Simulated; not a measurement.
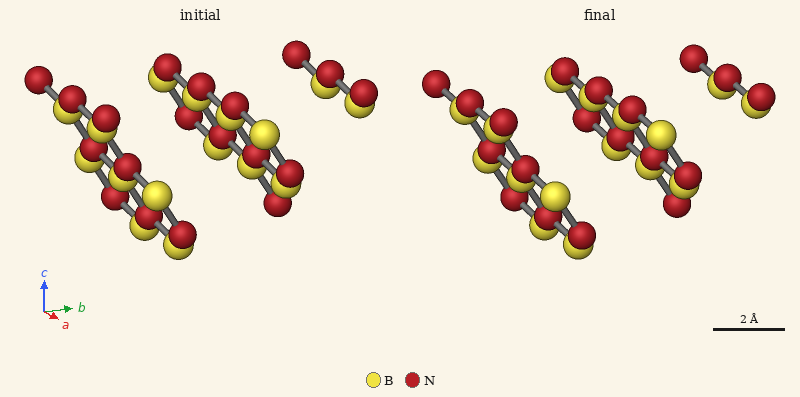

The structure of a slab of composition BN (cut from the Fmm2 phase) before (left) and after (right) a relaxation, at one scale.

The picture is a ball-and-stick view of the atoms within 5.0 Å of the atom that moves most (axes of the 3 × 2 repeat of the cell, outlined in the plane, without the vacuum), seen slightly off an axis.

Case: (0 1 1) slab, atoms relaxed. The slab is the (0 1 1) face of BN.

All numbers below come from DFT PBE+D3(BJ), scalar-relativistic, plane waves, PAW.

The input:
```yaml
crystal:
  lattice:
    - [2.5076849336, 0.0, 0.0]
    - [0.0, 3.9819559146, 0.0]
    - [0.0, 0.0, 24.7001380901]
  atoms:
    - { symbol: B, position: [0.5, 0.7032766568, 0.3036420271] }
    - { symbol: "N", position: [0.0, 0.6044970617, 0.328161862] }
    - { symbol: B, position: [0.0, 0.4066167239, 0.3772812493] }
    - { symbol: "N", position: [0.5, 0.3078371288, 0.4018010841] }
    - { symbol: B, position: [0.5, 0.109956791, 0.4509204715] }
    - { symbol: "N", position: [0.0, 0.0111771959, 0.4754403063] }
    - { symbol: B, position: [0.0, 0.8132968581, 0.5245596937] }
    - { symbol: "N", position: [0.5, 0.714517263, 0.5490795285] }
    - { symbol: B, position: [0.5, 0.5166369253, 0.5981989159] }
    - { symbol: "N", position: [0.0, 0.4178573301, 0.6227187507] }
    - { symbol: B, position: [0.0, 0.2199769924, 0.671838138] }
    - { symbol: "N", position: [0.5, 0.1211973972, 0.6963579729] }
basis:
  ecutwfc: 420
kpoints:
  mp_grid: { grid: [11, 7, 1] }
hamiltonian:
  xc: pbe
  dispersion: d3bj
scf:
  occupations: { method: gaussian, width: 0.05 }
output:
  forces: true
  eigenvalues: true
  write_density: true
  write_potential: true
  elf: true
  volumetric_format: npy
relax:
  adjacent_minimum: "off"
  f_tol: 0.02
  max_steps: 60
efield:
  axis: 3
  dipole_correction: true
  ramp_width: 0.04
```

Run as
```bash
dft run input.yaml --threads 1 --pin off --max-ram 2560MiB --backend cpu --events-out ev --progress --plain --runs-dir out
```

> What changed between the two?

N12 moves most relative to the structure's centre: 0.13 Å at 36° to the normal (−c side). Largest moves by element: N 0.13 Å, B 0.11 Å. The cell doesn't change. Near-neighbour distances that change, for instance: N10–B11 1.447 → 1.513 Å, B11–N12 1.447 → 1.400 Å, N8–B9 1.447 → 1.469 Å, B9–N10 1.447 → 1.432 Å. Among the angles between lasting bonds that change: B11–N12–B11 120.1° → 127.3°, N12–B11–N12 120.1° → 127.3°, N10–B11–N12 119.9° → 116.3°. The energy falls by 0.150 eV per cell of the calculation in 6 accepted moves (7 points after the start). The largest force component goes from 2.2 to 0.0085 eV/Å. The line search rejected the trial step at point 4 of the run, counted from 0. The run may lie on a higher electronic state than the lowest, so the end point isn't shown to be the ground-state structure.

Run time: the PBE+D3(BJ) relaxation behind this (12 atoms in its input) took 3.9 min of wall time on one thread of Arm Neoverse V2, with a peak memory of 0.48 GiB. The host was shared, so the time is rough. The program was a development build.
